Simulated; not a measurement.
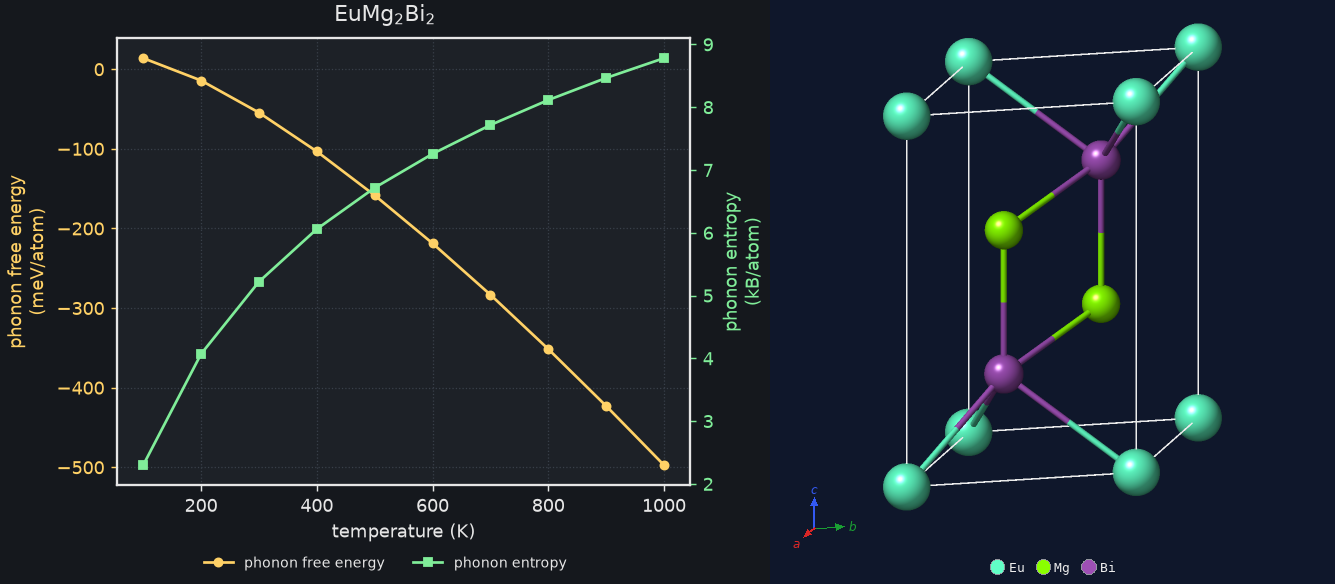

The plot gives the computed phonon free energy and phonon entropy against temperature for EuMg₂Bi₂, space group P-3m1 (No. 164). The conventional cell is drawn beside the plot.

Cell as given: a = 4.773 Å, b = 4.773 Å, c = 7.668 Å, α = 90.00°, β = 90.00°, γ = 120.00°; 5 atoms.

How it was computed, with an electronic-structure code: plane-wave density functional theory, PAW datasets, Gaussian smearing 0.15 eV: harmonic lattice thermodynamics at fixed volume from displacements in the supercell given; kB is Boltzmann's constant. Level: PBEsol, collinear spin, no spin-orbit coupling. The state reached is ferromagnetic.

| setting | value |
| --- | --- |
| PAW set | soft_2 |
| wave cutoff | 420 eV |
| symmetry use | detected |
| k mesh of unit cell | 8×8×6 |
| supercell | (2, 2, 1) |

Q: What does the phonon free energy do across the range?

A: It falls from 14 meV/atom at temperature 100 K to −497 meV/atom at 1000 K.

Q: How does the phonon entropy vary with temperature?

A: It rises from 2.299 kB/atom at temperature 100 K to 8.781 kB/atom at 1000 K.

Q: What does the calculation give for the zero point phonon energy?

A: 22.7 meV/atom.

Caveats: a metal or a gap under 0.1 eV, low and unstable modes depend on mesh and smearing.

The PBEsol phonon run behind this took 23 min of wall time on 4 threads of Arm Neoverse V2, with a peak memory of 6.1 GiB. Launch command: `dft run input.yaml --threads 4 --pin off --max-ram 7168MiB --backend cpu --events-out ev --progress --plain --runs-dir out`. The host was shared, so the time is rough. The program was a development build.
